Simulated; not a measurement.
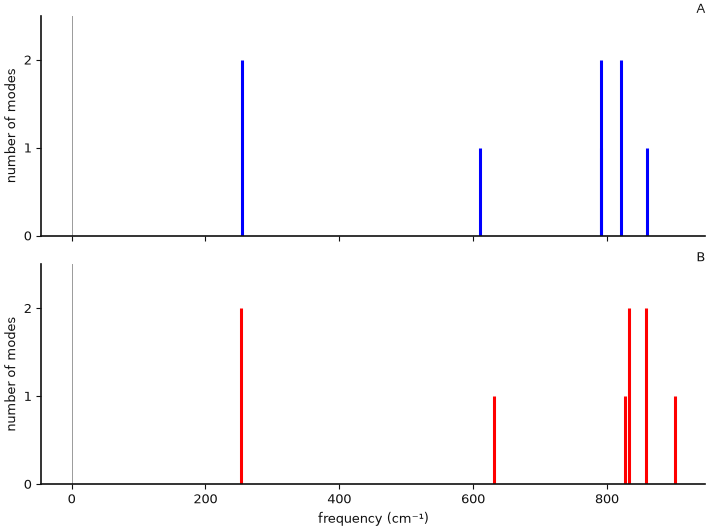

The figure compares two calculations of the zone-centre optical phonon frequencies (the three acoustic modes are left out). The first is for SiC, space group P6_3mc (No. 186).

Cell as given: a = 3.004 Å, b = 3.004 Å, c = 4.927 Å, α = 90.00°, β = 90.00°, γ = 120.00°; 4 atoms.

Calculation: harmonic phonon frequencies at the zone centre with atoms at rest in the given cell, without the long-range term of polar modes, the three translations left out, imaginary frequencies are negative; plane waves with PAW datasets, Γ-centred k mesh. Level: PBE, no spin polarisation.

```csv
setting,value
wave cutoff,420 eV
k mesh,12×12×6
occupations,fixed
pressure,22 GPa
phonon method,linear response
```

In the second, the cell is expanded by 4.1 % in volume, to 10.02 Å³/atom, with shape and atoms relaxed (pressure 11 GPa against 22).

Which of A and B is the second calculation, and what did the change do?

A. The highest mode falls from 902.0 to 860.6 cm⁻¹ (−4.6 %) and the lowest optical mode rises from 252.5 to 254.9 cm⁻¹ (+1.0 %). The shift of the highest mode amounts to a Grüneisen parameter of 1.17.

Of two timed runs behind this (PBE phonon), the shorter took 90 s of wall time and the longer 92 s, on one thread of Intel Xeon Platinum 8375C (Ice Lake). Launch command: `dft run input.yaml --threads 1 --pin off --max-ram 3072MiB --backend cpu --events-out ev --progress --plain --runs-dir out`. The hosts were shared, and the program was a development build.
